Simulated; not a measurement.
# What a change does: single-point calculation on TiO

System: TiO (P-62m, 6 atoms in the cell).
Method of run A: DFT PBE+U, scalar-relativistic, plane waves, PAW, Ueff = 4 eV on Ti d, no spin polarisation.

The structure derives from a Materials Project entry. Text and figures count atoms from 1; the logs count them from 0 in places.

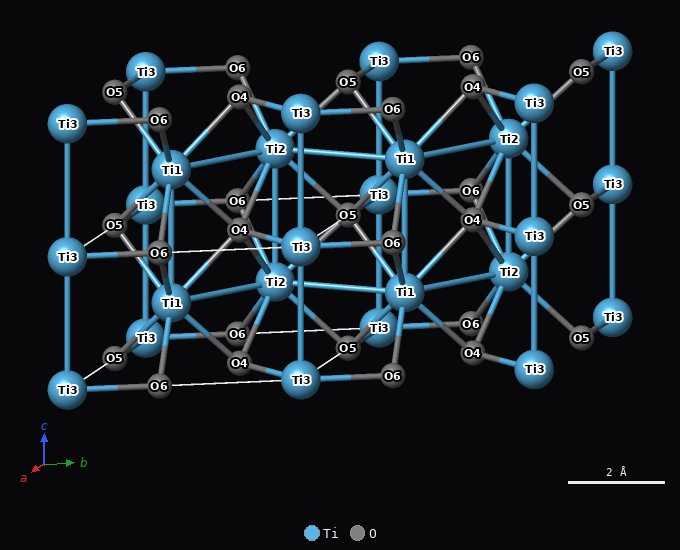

Fig. 1: The input geometry (ball-and-stick view of the cell of the calculation, repeated 1 × 2 × 2, seen slightly off an axis; atoms are numbered from 1 in the order of the input).

**Input, run A**
```yaml
crystal:
  lattice:
    - [4.989087772, 0.0, 0.0]
    - [-2.494543886, 4.3206767523, 0.0]
    - [0.0, 0.0, 2.87331344]
  atoms:
    - { symbol: Ti, position: [0.66666667, 0.33333333, 0.5] }
    - { symbol: Ti, position: [0.33333333, 0.66666667, 0.5] }
    - { symbol: Ti, position: [0.0, 0.0, 0.0] }
    - { symbol: O, position: [0.60555924, 0.60555924, 0.0] }
    - { symbol: O, position: [0.39444076, 0.0, 0.0] }
    - { symbol: O, position: [0.0, 0.39444076, 0.0] }
basis:
  ecutwfc: 420
kpoints:
  mp_grid: { grid: [12, 12, 12] }
hamiltonian:
  xc: pbe
  hubbard: { sites: [{ species: Ti, l: d, u_eff: 4.0 }] }
scf:
  occupations: { method: gaussian, width: 0.1 }
output:
  forces: true
  stress: true
  eigenvalues: true
  populations: true
```

Command:
```bash
dft run input.yaml --threads 1 --pin off --max-ram 2560MiB --backend cpu --events-out ev --progress --plain --runs-dir out
```

Hardware: 1 thread of Intel Xeon (Sapphire Rapids), 64 GiB of memory available, shared host.

**Output, shortened to warnings, some set-up lines, iterations and results (run A)**
```
Basis set: ecut = 420 eV, 1251 PW (Γ), exchange–correlation on 72×72×40 points (8 copies of the dense FFT grid, shifted against one another)
Symmetry: 12 space group operations
k-points: 133 of 1728 (time reversal used)
Initial density: superposition of atomic densities (chi_scale 0.1, normalization cell, long waves of neutral atoms under a Hubbard term (reshape's long-wave potential 0.02 eV rms, cloud 2.26 Å wide))
[...]
SCF iter   1: F=—  HF=-9197.470430 eV  |F-HF|=—  |Δ(HF+E_count)|=         —  Δρ=8.04e-2  dr2=7.40e0  ethr=3.10e-3  ⟨swp⟩=4.8  Hψ=16903  notcnv=0
SCF iter   2: F=—  HF=-9197.563285 eV  |F-HF|=—  |Δ(HF+E_count)|=   9.29e-2  Δρ=5.27e-2  dr2=1.65e0  ethr=3.10e-3  ⟨swp⟩=2.9  Hψ=9811  notcnv=0  defer=151
SCF iter   3: F=—  HF=-9197.583623 eV  |F-HF|=—  |Δ(HF+E_count)|=   2.03e-2  Δρ=2.22e-2  dr2=2.82e-1  ethr=3.06e-3  ⟨swp⟩=2.6  Hψ=6637  notcnv=0  defer=158
SCF iter   4: F=—  HF=-9197.722150 eV  |F-HF|=—  |Δ(HF+E_count)|=   1.39e-1  Δρ=1.24e-2  dr2=8.80e-2  ethr=5.23e-4  ⟨swp⟩=2.7  Hψ=7872  notcnv=0  defer=164
SCF iter   5: F=—  HF=-9197.714109 eV  |F-HF|=—  |Δ(HF+E_count)|=   8.04e-3  Δρ=4.36e-3  dr2=8.55e-3  ethr=1.63e-4  ⟨swp⟩=2.4  Hψ=7656  notcnv=0  defer=171
SCF iter   6: F=—  HF=-9197.717425 eV  |F-HF|=—  |Δ(HF+E_count)|=   3.32e-3  Δρ=1.59e-3  dr2=1.38e-3  ethr=1.58e-5  ⟨swp⟩=2.1  Hψ=7823  notcnv=0  defer=170
SCF iter   7: F=—  HF=-9197.717229 eV  |F-HF|=—  |Δ(HF+E_count)|=   1.96e-4  Δρ=4.72e-4  dr2=1.26e-4  ethr=2.55e-6  ⟨swp⟩=2.6  Hψ=7439  notcnv=0  defer=171
SCF iter   8: F=—  HF=-9197.717221 eV  |F-HF|=—  |Δ(HF+E_count)|=   7.95e-6  Δρ=1.31e-4  dr2=8.38e-6  ethr=2.33e-7  ⟨swp⟩=2.0  Hψ=5807  notcnv=0  defer=171
SCF iter   9: F=—  HF=-9197.717226 eV  |F-HF|=—  |Δ(HF+E_count)|=   4.68e-6  Δρ=4.56e-5  dr2=1.43e-6  ethr=1.55e-8  ⟨swp⟩=2.1  Hψ=6256  notcnv=0  defer=171
SCF iter  10: F=—  HF=-9197.717226 eV  |F-HF|=—  |Δ(HF+E_count)|=   1.61e-7  Δρ=1.86e-5  dr2=3.26e-7  ethr=2.65e-9  ⟨swp⟩=2.0  Hψ=5796  notcnv=0  defer=171
SCF iter  11: F=-9197.717226 eV  HF=-9197.717226 eV  |F-HF|=2.58e-8  |Δ(HF+E_count)|=   1.07e-8  Δρ=7.20e-6  dr2=3.38e-8  ethr=1.85e-10  ⟨swp⟩=10.2  Hψ=17063  notcnv=0
SCF 1 converged in 11 iterations: F = -9197.717226 eV  dr2 = 3.38e-8
SCF converged after 11 iterations
Free energy (F): -9197.717226 eV
Harris-Foulkes:  -9197.717226 eV  (|F-HF|=2.58e-8)
Internal energy: -9197.713573 eV  (E = F + TS)
E sigma→0 (E₀):  -9197.715400 eV
Entropy (-TS):   -0.003653 eV (-0.609 meV/atom)
Fermi energy:    16.392403 eV
--- Per-component energies (eV) ---
  E_band       = -361.184627
  E_kinetic    = 1354.119506
  E_local      = -3003.125451  (includes V_loc(G=0)·N_el)
  E_nonlocal   = 164.172751
  E_hartree    = 1195.001569
  E_xc         = -518.746850
  E_vxc        = -655.336638  (∫ρ·V_xc dr)
  E_hubbard    = 11.255200  (on-site DFT+U / exact-exchange correction)
  E_vhub       = 6.287940  (the Hubbard potential's part of the band-sum identity)
  E_paw        = -3616.039962  (= ΣΔE_a)
  E_vpaw       = -617.317205  (= ΣTr[D̂ρ^β])
  E_aug_tail   = 0.007734  (compensation charges beyond the density's cutoff)
  E_ewald      = -4784.358070
  E_smearing   = -0.003653  (= −TS)
  E_closure    = -0.000000  (closes the sum)
  Σ components = -9197.717226   (vs F -9197.717226, Δ=0.00e0)
--- Forces (eV/Å), atoms counted from 1 ---
  atom   1  Ti    -0.00000000     0.00000000     0.00000000
  atom   2  Ti     0.00000000    -0.00000000     0.00000000
  atom   3  Ti    -0.00000000     0.00000000     0.00000000
  atom   4  O      0.04626005     0.08012476     0.00000000
  atom   5  O     -0.09252010     0.00000000     0.00000000
  atom   6  O      0.04626005    -0.08012476     0.00000000
  max |Σ_I F_I| component: 5.55e-17 eV/Å
--- Stress (GPa, compression-positive) ---
        8.876317      -0.000000       0.000000
        0.000000       8.876317       0.000000
        0.000000       0.000000       8.774146
  P = ⅓ Tr σ = 8.8423 GPa (88.423 kbar)
Occupation matrices written to [file]
--- Löwdin populations: 6 sites ---
  site symbol       q [e]
     0     Ti     11.1293
     1     Ti     11.1293
     2     Ti     11.2875
     3      O      6.7101
     4      O      6.7101
     5      O      6.7101
  spilling = 0.005990 (of n_electrons = 54.000000)
```

The input of run B differs as follows (lines with − go, lines with + come):
```diff
-  mp_grid: { grid: [12, 12, 12] }
+  mp_grid: { grid: [15, 15, 15] }
+  mixing: { preconditioner: kerker }
-  populations: true
```

Predict how the results change.

The free energy of run B is 0.06 meV per atom lower, which comes mainly from the change of mesh; a solver setting shouldn't move a converged energy. The number of SCF iterations is the same. The irreducible k-points go from 133 to 216. On the same kind of shared host run B took about 1.5 times as long.

**Output, shortened to warnings, some set-up lines, iterations and results (run B)**
```
Basis set: ecut = 420 eV, 1251 PW (Γ), exchange–correlation on 72×72×40 points (8 copies of the dense FFT grid, shifted against one another)
Symmetry: 12 space group operations
k-points: 216 of 3375 (time reversal used)
Initial density: superposition of atomic densities (chi_scale 0.1, normalization cell, long waves of neutral atoms under a Hubbard term (reshape's long-wave potential 0.02 eV rms, cloud 2.26 Å wide))
[...]
SCF iter   1: F=—  HF=-9197.469229 eV  |F-HF|=—  |Δ(HF+E_count)|=         —  Δρ=8.04e-2  dr2=7.40e0  ethr=3.10e-3  ⟨swp⟩=4.7  Hψ=27362  notcnv=0
SCF iter   2: F=—  HF=-9197.562484 eV  |F-HF|=—  |Δ(HF+E_count)|=   9.33e-2  Δρ=5.27e-2  dr2=1.66e0  ethr=3.10e-3  ⟨swp⟩=2.9  Hψ=16015  notcnv=0  defer=238
SCF iter   3: F=—  HF=-9197.582879 eV  |F-HF|=—  |Δ(HF+E_count)|=   2.04e-2  Δρ=2.22e-2  dr2=2.83e-1  ethr=3.07e-3  ⟨swp⟩=2.7  Hψ=11036  notcnv=0  defer=239
SCF iter   4: F=—  HF=-9197.722785 eV  |F-HF|=—  |Δ(HF+E_count)|=   1.40e-1  Δρ=1.25e-2  dr2=9.01e-2  ethr=5.24e-4  ⟨swp⟩=2.7  Hψ=12647  notcnv=0  defer=255
SCF iter   5: F=—  HF=-9197.714515 eV  |F-HF|=—  |Δ(HF+E_count)|=   8.27e-3  Δρ=4.37e-3  dr2=8.64e-3  ethr=1.67e-4  ⟨swp⟩=2.5  Hψ=12574  notcnv=0  defer=282
SCF iter   6: F=—  HF=-9197.717802 eV  |F-HF|=—  |Δ(HF+E_count)|=   3.29e-3  Δρ=1.58e-3  dr2=1.33e-3  ethr=1.60e-5  ⟨swp⟩=2.1  Hψ=12628  notcnv=0  defer=281
SCF iter   7: F=—  HF=-9197.717611 eV  |F-HF|=—  |Δ(HF+E_count)|=   1.91e-4  Δρ=4.80e-4  dr2=1.29e-4  ethr=2.47e-6  ⟨swp⟩=2.7  Hψ=12234  notcnv=0  defer=282
SCF iter   8: F=—  HF=-9197.717604 eV  |F-HF|=—  |Δ(HF+E_count)|=   7.42e-6  Δρ=1.31e-4  dr2=8.31e-6  ethr=2.39e-7  ⟨swp⟩=2.0  Hψ=9461  notcnv=0  defer=281
SCF iter   9: F=—  HF=-9197.717608 eV  |F-HF|=—  |Δ(HF+E_count)|=   4.60e-6  Δρ=4.71e-5  dr2=1.62e-6  ethr=1.54e-8  ⟨swp⟩=2.1  Hψ=10169  notcnv=0  defer=281
SCF iter  10: F=—  HF=-9197.717608 eV  |F-HF|=—  |Δ(HF+E_count)|=   1.19e-7  Δρ=1.92e-5  dr2=3.56e-7  ethr=3.01e-9  ⟨swp⟩=2.0  Hψ=9388  notcnv=0  defer=281
SCF iter  11: F=-9197.717608 eV  HF=-9197.717608 eV  |F-HF|=3.41e-8  |Δ(HF+E_count)|=   1.36e-8  Δρ=7.85e-6  dr2=4.28e-8  ethr=1.85e-10  ⟨swp⟩=10.2  Hψ=27752  notcnv=0
SCF 1 converged in 11 iterations: F = -9197.717608 eV  dr2 = 4.28e-8
SCF converged after 11 iterations
Free energy (F): -9197.717608 eV
Harris-Foulkes:  -9197.717608 eV  (|F-HF|=3.41e-8)
Internal energy: -9197.714634 eV  (E = F + TS)
E sigma→0 (E₀):  -9197.716121 eV
Entropy (-TS):   -0.002974 eV (-0.496 meV/atom)
Fermi energy:    16.375053 eV
--- Per-component energies (eV) ---
  E_band       = -361.173516
  E_kinetic    = 1354.123672
  E_local      = -3003.141861  (includes V_loc(G=0)·N_el)
  E_nonlocal   = 164.174916
  E_hartree    = 1195.016138
  E_xc         = -518.747773
  E_vxc        = -655.337754  (∫ρ·V_xc dr)
  E_hubbard    = 11.251910  (on-site DFT+U / exact-exchange correction)
  E_vhub       = 6.282012  (the Hubbard potential's part of the band-sum identity)
  E_paw        = -3616.041300  (= ΣΔE_a)
  E_vpaw       = -617.318594  (= ΣTr[D̂ρ^β])
  E_aug_tail   = 0.007734  (compensation charges beyond the density's cutoff)
  E_ewald      = -4784.358070
  E_smearing   = -0.002974  (= −TS)
  E_closure    = -0.000000  (closes the sum)
  Σ components = -9197.717608   (vs F -9197.717608, Δ=0.00e0)
--- Forces (eV/Å), atoms counted from 1 ---
  atom   1  Ti    -0.00000000     0.00000000     0.00000000
  atom   2  Ti     0.00000000    -0.00000000     0.00000000
  atom   3  Ti    -0.00000000     0.00000000     0.00000000
  atom   4  O      0.04655555     0.08063658     0.00000000
  atom   5  O     -0.09311110     0.00000000     0.00000000
  atom   6  O      0.04655555    -0.08063658     0.00000000
  max |Σ_I F_I| component: 7.63e-17 eV/Å
--- Stress (GPa, compression-positive) ---
        8.874166      -0.000000       0.000000
       -0.000000       8.874166       0.000000
        0.000000       0.000000       8.817748
  P = ⅓ Tr σ = 8.8554 GPa (88.554 kbar)
Occupation matrices written to [file]
```

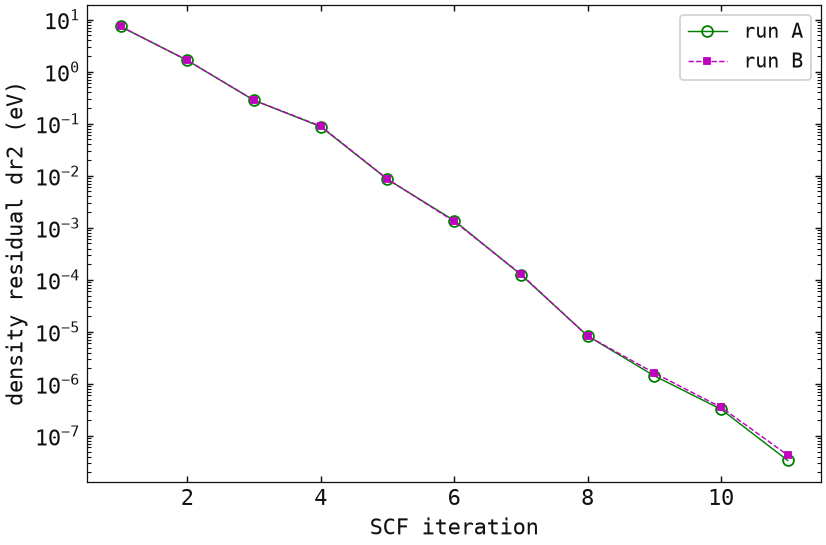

Fig. 2: Convergence of the two runs: density residual dr2 against the SCF iteration. Run A takes 11 iterations in all, and run B takes 11.

**The two runs side by side**

```tsv
quantity	run A	run B
outcome	converged	converged
free energy per atom (eV)	−1532.9529	−1532.9529
energy per atom, smearing taken to zero (eV)	−1532.9526	−1532.9527
gap on the mesh (eV)	0.00	0.00
pressure (GPa)	8.84	8.86
largest force (eV/Å)	0.093	0.093
SCF iterations	11	11
irreducible k-points	133	216
plane waves at Γ	1251	1251
wall time (shared host)	30 s	46 s
```

For run A: The cell is under a pressure of 8.8 GPa at this level, so it is not at its volume of zero pressure. For run B: The cell is under a pressure of 8.9 GPa at this level, so it is not at its volume of zero pressure.
